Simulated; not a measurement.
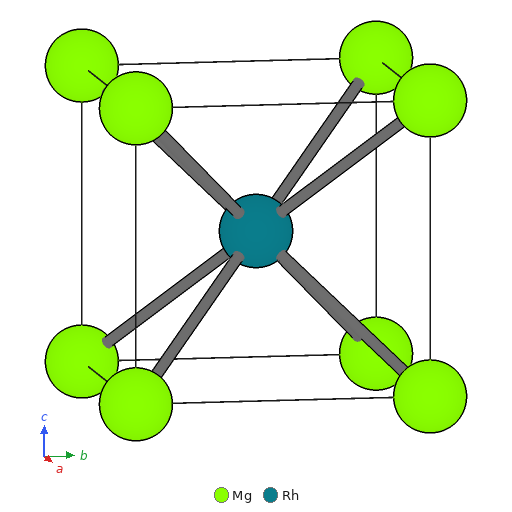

System: MgRh, space group Pm-3m (No. 221). The picture shows the cell.

The given structure:
```yaml
crystal:
  lattice:
    - [3.09920, 0.00000, 0.00000]
    - [0.00000, 3.09920, 0.00000]
    - [0.00000, 0.00000, 3.09920]
  atoms:
    - { symbol: Mg, position: [0.00000, 0.00000, 0.00000] }
    - { symbol: Rh, position: [0.50000, 0.50000, 0.50000] }
```

How it was computed, with an electronic-structure code: all atoms of one element of a crystal moved along a line, all else fixed, by plane-wave density functional theory with PAW datasets, free energies less that of the undisturbed cell, pressure positive in compression; scalar-relativistic. Level: LDA, no spin polarisation.

wave cutoff 420 eV; k mesh 16×16×16; occupations Gaussian; smearing width 0.15 eV; k shift (0, 0, 0) (mesh steps); start as given; moved element Mg; direction (0, 0, 1) (Cartesian unit vector).

The points at displacement −0.375, −0.125, 0.25 and 0.5 follow from computed ones by symmetry.

Predict the energy change, force along the direction (sum over moved atoms) and pressure against displacement. The displacement takes the values −0.5000, −0.3750, −0.2500, −0.1250, 0.0000, 0.1250, 0.2500, 0.3750, 0.4375, 0.5000 Å.

The energy rises on both sides of the starting structure, which is therefore the lowest of these points. The energy change is 0.6313 eV/cell at displacement −0.5000 Å and 0.6313 eV/cell at 0.5000 Å; the lowest computed point is at displacement 0.0000 Å (0.0000 eV/cell), in a single well. The force along the direction (sum over moved atoms) falls from 2.44 eV/Å at displacement −0.5000 Å to −2.44 eV/Å at 0.5000 Å, and changes sign near 0.00 Å. The pressure goes from 3.267 GPa at displacement −0.5000 Å to 3.267 GPa at 0.5000 Å, not monotonically, with a low of −6.287 GPa at 0.0000 Å, and changes sign near −0.40 Å and 0.40 Å.

```json
{"displacement (Å)": "-0.5000", "energy change (eV/cell)": "0.6313", "force along the direction (sum over moved atoms) (eV/Å)": "2.44", "pressure (GPa)": "3.267"}
{"displacement (Å)": "-0.3750", "energy change (eV/cell)": "0.3601", "force along the direction (sum over moved atoms) (eV/Å)": "1.89", "pressure (GPa)": "-0.718"}
{"displacement (Å)": "-0.2500", "energy change (eV/cell)": "0.1614", "force along the direction (sum over moved atoms) (eV/Å)": "1.28", "pressure (GPa)": "-3.749"}
{"displacement (Å)": "-0.1250", "energy change (eV/cell)": "0.0406", "force along the direction (sum over moved atoms) (eV/Å)": "0.65", "pressure (GPa)": "-5.643"}
{"displacement (Å)": "0.0000", "energy change (eV/cell)": "0.0000", "force along the direction (sum over moved atoms) (eV/Å)": "0.00", "pressure (GPa)": "-6.287"}
{"displacement (Å)": "0.1250", "energy change (eV/cell)": "0.0406", "force along the direction (sum over moved atoms) (eV/Å)": "-0.65", "pressure (GPa)": "-5.643"}
{"displacement (Å)": "0.2500", "energy change (eV/cell)": "0.1614", "force along the direction (sum over moved atoms) (eV/Å)": "-1.28", "pressure (GPa)": "-3.749"}
{"displacement (Å)": "0.3750", "energy change (eV/cell)": "0.3601", "force along the direction (sum over moved atoms) (eV/Å)": "-1.89", "pressure (GPa)": "-0.718"}
{"displacement (Å)": "0.4375", "energy change (eV/cell)": "0.4871", "force along the direction (sum over moved atoms) (eV/Å)": "-2.17", "pressure (GPa)": "1.169"}
{"displacement (Å)": "0.5000", "energy change (eV/cell)": "0.6313", "force along the direction (sum over moved atoms) (eV/Å)": "-2.44", "pressure (GPa)": "3.267"}
```

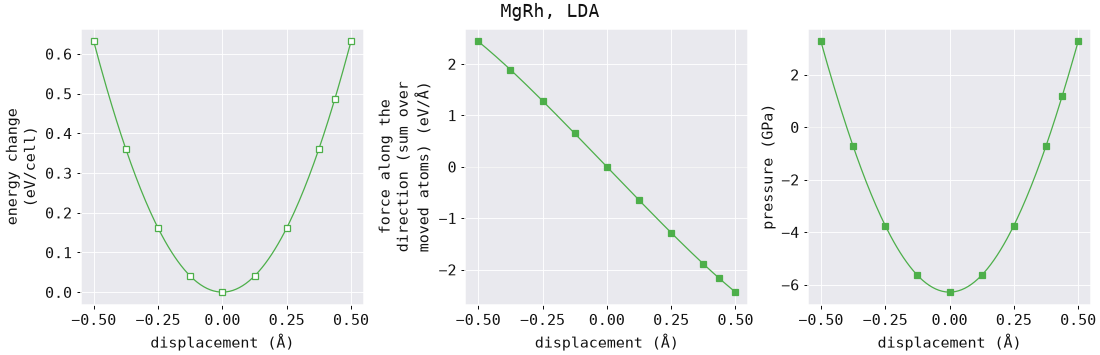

Caveats: reference crystal is not relaxed.

Cost: 6 of the runs behind this (LDA single point; inputs of 2 atoms) needed 5.1 to 21 s of wall time each (median 21 s), on one thread (processor not recorded). The program was a development build.
